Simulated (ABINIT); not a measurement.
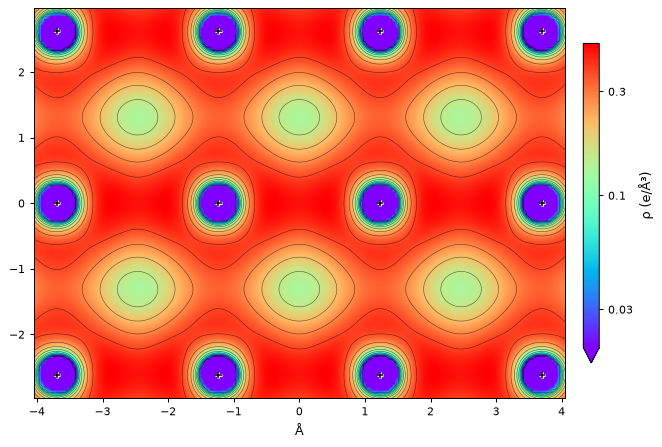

The valence pseudo-density on a plane through atoms (crosses mark nuclei in the plane).

These are results of ABINIT 10.8.3, Kohn-Sham DFT of a periodic cell, PBE, JTH PAW PBE v2.0, not measurements.

Candidates:
A. Si, a = 2.62 Å, b = 2.62 Å, c = 2.47 Å, α = 90.00°, β = 90.00°, γ = 120.00°. Space group P6/mmm; a structure from a database of computed crystals, not necessarily the ambient phase; computed pressure about 3 GPa in this cell.
B. GeSe, a = 10.79 Å, b = 3.82 Å, c = 4.38 Å, α = 90.00°, β = 90.00°, γ = 90.00°. Space group Pnma; computed pressure about 3 GPa in this cell.
C. Mo2N, a = 4.20 Å, b = 4.20 Å, c = 4.98 Å, α = 114.93°, β = 114.93°, γ = 90.00°. Space group P1; not relaxed (largest force 1.6 eV/Å); computed pressure about 12 GPa in this cell.

> Which candidate gave the map?

Candidate A: Si on the (11̄0) plane of the conventional cell, which holds Si. Si–Si (2.47 Å): ρ is about 0.46 e/Å³ halfway.

Time and hardware: 3 timed runs behind this (PBE single point) took 4.2 s to 15 min of wall time each, on 1 to 4 threads or MPI ranks of Arm Neoverse V2. Launch command of the longest: `mpirun --bind-to none -np 4 abinit run.abi > log 2>&1`. The hosts were shared, so the times are rough.
